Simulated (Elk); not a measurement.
# NbRu: 6 runs along one coordinate

System: NbRu (Pm-3m, 2 atoms in the cell).
Method: Kohn-Sham DFT of a periodic cell, PBEsol, APW+lo converged, no spin polarisation (Elk 11.2.3 (patched build)).

The 6 runs differ only in the geometry, by an even scaling of the cell at fixed fractional positions. The structure derives from an entry of the Crystallography Open Database.

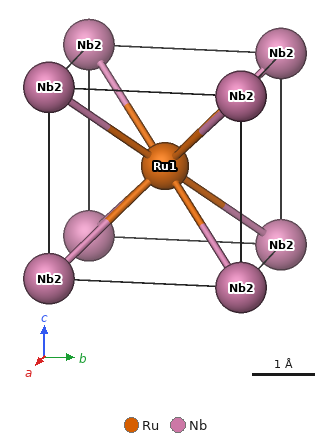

Figure 1. The structure of run 4 (ball-and-stick view of the cell of the calculation, seen slightly off an axis; atoms are numbered from 1 in the order of the input). An atom can appear more than once, as a periodic image.

## Input (elk.in) of run 4
```
tasks
  0

xctype
  22

rgkmax
  10.0

gmaxvr
  20.0

lmaxapw
  10

lmaxo
  8

nrmtscf
  1.5

nxlo
  2

lorbcnd
  .true.

nempty
  8

epspot
  1e-06

epsengy
  1e-05

maxscl
  120

stype
  3

swidth
  0.001837466

tforce
  .true.

sppath
  './'

avec
  6.05673608229 0.00000000000 0.00000000000
  0.00000000000 6.05673608229 0.00000000000
  0.00000000000 0.00000000000 6.05673608229

atoms
  2
  'Ru.in'
  1
  0.5000000000 0.5000000000 0.5000000000   0.000 0.000 0.000
  'Nb.in'
  1
  0.0000000000 0.0000000000 0.0000000000   0.000 0.000 0.000

ngridk
  8 8 8
```

## Species file Ru.in of run 4
```
 'Ru'                                       : spsymb
 'ruthenium'                                : spname
  -44.0000                                  : spzn
   184239.3393                              : spmass
  0.301511E-06    2.4400    45.0592    600    : rminsp, rmt, rmaxsp, nrmt
  15                                        : nstsp
   1   0   1   2.00000  T                   : nsp, lsp, ksp, occsp, spcore
   2   0   1   2.00000  T
   2   1   1   2.00000  T
   2   1   2   4.00000  T
   3   0   1   2.00000  T
   3   1   1   2.00000  T
   3   1   2   4.00000  T
   3   2   2   4.00000  T
   3   2   3   6.00000  T
   4   0   1   2.00000  F
   4   1   1   2.00000  F
   4   1   2   4.00000  F
   4   2   2   4.00000  F
   4   2   3   3.00000  F
   5   0   1   1.00000  F
   1                                        : apword
    0.1500   0  F                           : apwe0, apwdm, apwve
   0                                        : nlx
   6                                        : nlorb
   0   2                                    : lorbl, lorbord
    0.1500   0  F                           : lorbe0, lorbdm, lorbve
    0.1500   1  F
   1   2                                    : lorbl, lorbord
    0.1500   0  F                           : lorbe0, lorbdm, lorbve
    0.1500   1  F
   2   2                                    : lorbl, lorbord
    0.1500   0  F                           : lorbe0, lorbdm, lorbve
    0.1500   1  F
   0   2                                    : lorbl, lorbord
    0.1500   0  F                           : lorbe0, lorbdm, lorbve
   -2.8048   0  T
   1   2                                    : lorbl, lorbord
    0.1500   0  F                           : lorbe0, lorbdm, lorbve
   -1.6670   0  T
   2   2                                    : lorbl, lorbord
    0.1500   0  F                           : lorbe0, lorbdm, lorbve
   -0.1922   0  T
```

## Species file Nb.in of run 4
```
 'Nb'                                       : spsymb
 'niobium'                                  : spname
  -41.0000                                  : spzn
   169357.9704                              : spmass
  0.312348E-06    2.4400    48.5558    600    : rminsp, rmt, rmaxsp, nrmt
  15                                        : nstsp
   1   0   1   2.00000  T                   : nsp, lsp, ksp, occsp, spcore
   2   0   1   2.00000  T
   2   1   1   2.00000  T
   2   1   2   4.00000  T
   3   0   1   2.00000  T
   3   1   1   2.00000  T
   3   1   2   4.00000  T
   3   2   2   4.00000  T
   3   2   3   6.00000  T
   4   0   1   2.00000  F
   4   1   1   2.00000  F
   4   1   2   4.00000  F
   4   2   2   3.00000  F
   4   2   3   1.00000  F
   5   0   1   1.00000  F
   1                                        : apword
    0.1500   0  F                           : apwe0, apwdm, apwve
   0                                        : nlx
   6                                        : nlorb
   0   2                                    : lorbl, lorbord
    0.1500   0  F                           : lorbe0, lorbdm, lorbve
    0.1500   1  F
   1   2                                    : lorbl, lorbord
    0.1500   0  F                           : lorbe0, lorbdm, lorbve
    0.1500   1  F
   2   2                                    : lorbl, lorbord
    0.1500   0  F                           : lorbe0, lorbdm, lorbve
    0.1500   1  F
   0   2                                    : lorbl, lorbord
    0.1500   0  F                           : lorbe0, lorbdm, lorbve
   -2.1446   0  T
   1   2                                    : lorbl, lorbord
    0.1500   0  F                           : lorbe0, lorbdm, lorbve
   -1.2440   0  T
   2   2                                    : lorbl, lorbord
    0.1500   0  F                           : lorbe0, lorbdm, lorbve
   -0.1141   0  T
```

Command:
```bash
OMP_NUM_THREADS=2 elk
```

Lattice vectors (Å) and fractional positions of run 4:
```
   3.205087    0.000000    0.000000
   0.000000    3.205087    0.000000
   0.000000    0.000000    3.205087
Ru  0.500000  0.500000  0.500000
Nb  0.000000  0.000000  0.000000
```

Run 5 differs from it as follows:
```diff
-  6.05673608229 0.00000000000 0.00000000000
-  0.00000000000 6.05673608229 0.00000000000
-  0.00000000000 0.00000000000 6.05673608229
+  6.09606663956 0.00000000000 0.00000000000
+  0.00000000000 6.09606663956 0.00000000000
+  0.00000000000 0.00000000000 6.09606663956
```

## Results, with one run withheld

| run | volume per atom (Å³) | free energy per atom, from the lowest run given (meV) |
| --- | --- | --- |
| 1 | 15.171 | 5.00 |
| 2 | 15.494 | 0.00 |
| 3 | 15.817 | 5.51 |
| 4 | 16.462 | 43.87 |
| 5 | 16.785 | ? |
| 6 | 17.108 | 112.69 |

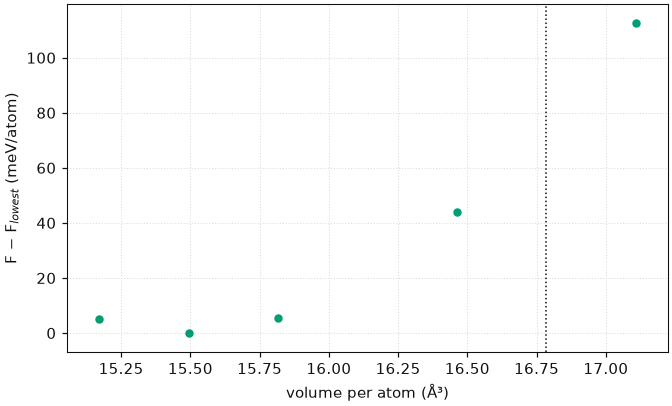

Figure 2. Free energy per atom of the runs given; the dotted line marks run 5.

What should run 5 give?

A cubic polynomial in V^(−2/3) (the Birch–Murnaghan form), fitted to the 5 runs given, misses them by at most 0.01 meV per atom. With x = V^(−2/3) − 0.15758 Å⁻², it reads F = 12.261 − 7179.1 x + 1.0459e+06 x² + 9.3596e+05 x³ (meV per atom). At run 5 it gives 74.88 meV per atom, and the run itself gives 74.92. The fit has its minimum at 15.480 Å³ per atom, where V d²F/dV² gives 252 GPa: the bulk modulus at this level, since symmetry fixes the shape and the positions.

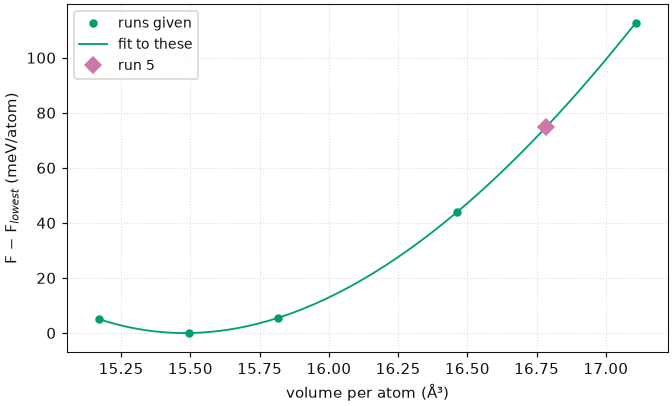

Figure 3. The fit and the withheld run.

## End of the output (run 5)
```
[...]

Charges :
 core                        :    56.00000000
 valence                     :    29.00000000
 interstitial                :    3.838087841
 muffin-tins (core leakage)
  species : 1 (Ru)
   atom 1                    :    42.47345530     ( -0.9875403180E-06)
  species : 2 (Nb)
   atom 1                    :    38.68845686     (  0.1991190580E-05)
 total in muffin-tins        :    81.16191216
 total calculated charge     :    85.00010828
 total charge                :    85.00000000
 error                       :   0.1082807556E-03

┌──────────────────────────────┐
│ Self-consistent loop stopped │
└──────────────────────────────┘

Wrote STATE.OUT

Warning : forces can be off the total's slope at a low rgkmax or by a GGA

Forces :
 species :    1 (Ru)
  atom :    1
   Hellmann-Feynman          :     0.00000000    0.00000000    0.00000000
   IBS                       :    -0.00000000   -0.00000000    0.00000000
   total force               :    -0.00000000   -0.00000000    0.00000000
   total magnitude           :     0.00000000
 species :    2 (Nb)
  atom :    1
   Hellmann-Feynman          :     0.00000000    0.00000000    0.00000000
   IBS                       :    -0.00000000   -0.00000000    0.00000000
   total force               :     0.00000000    0.00000000    0.00000000
   total magnitude           :     0.00000000
```

The program warns: forces can be off the total's slope: 2 to 8 per cent in diamond at rgkmax 7 and under, 4e-4 Ha/bohr in iron by PBE: check them with a larger rgkmax.

Cost: 6 timed runs behind this (PBEsol equation of state; inputs of 2 atoms) took 64 to 74 s of wall time each (median 66 s), on 2 threads of Intel Xeon at 2.5 GHz (Skylake/Cascade Lake). The hosts were shared with other jobs.
